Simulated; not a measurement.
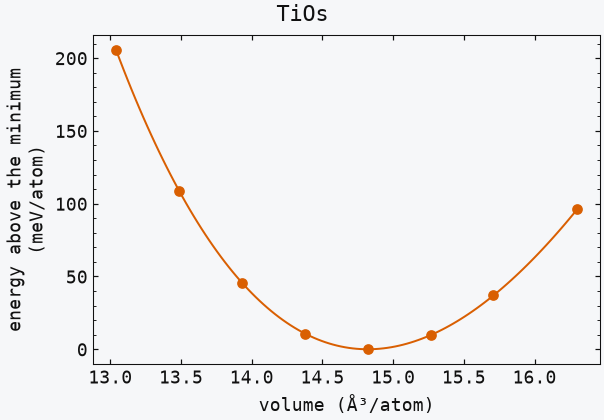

The plot gives the computed energy above the minimum against volume for TiOs, space group Pm-3m (No. 221).

Starting cell:
```
Ti Os
1.0
     3.09475    0.00000    0.00000
     0.00000    3.09475    0.00000
     0.00000    0.00000    3.09475
Ti Os
1 1
Direct
  0.50000 0.50000 0.50000
  0.00000 0.00000 0.00000
```

Calculation: third-order Birch-Murnaghan fit to density functional energies at scaled volumes of the given relaxed cell, shape and atoms relaxed at each volume (as far as symmetry leaves them free); energies count from the fitted minimum; plane waves with PAW datasets, Γ-centred k mesh. Level: PBE, no spin polarisation.

```csv
setting,value
wave cutoff,420 eV
k mesh,14×14×14
occupations,Gaussian
smearing width,0.1 eV
```

From this curve and the settings, what does the calculation give for the pressure at the same points?

The pressure falls from 41.26 GPa at volume 13.042 Å³/atom to −19.09 GPa at 16.302 Å³/atom, and changes sign near 14.82 Å³/atom.

```json
{"volume (Å³/atom)": "13.042", "pressure (GPa)": "41.26"}
{"volume (Å³/atom)": "13.486", "pressure (GPa)": "28.41"}
{"volume (Å³/atom)": "13.931", "pressure (GPa)": "17.40"}
{"volume (Å³/atom)": "14.375", "pressure (GPa)": "8.01"}
{"volume (Å³/atom)": "14.820", "pressure (GPa)": "-0.01"}
{"volume (Å³/atom)": "15.265", "pressure (GPa)": "-6.85"}
{"volume (Å³/atom)": "15.709", "pressure (GPa)": "-12.67"}
{"volume (Å³/atom)": "16.302", "pressure (GPa)": "-19.09"}
```

Wall times with 2 atoms in the input, where recorded: PBE single point (7 runs), 2.8 to 4.4 s each on one thread; PBE cell relaxation, 5.6 s on 4 threads. They ran on Arm Neoverse V1. Launch command of the longest: `dft run input.yaml --threads 4 --pin off --max-ram 11264MiB --backend cpu --events-out ev --progress --plain --runs-dir out`. This isn't a like-for-like benchmark. The hosts were shared, and the program was a development build.
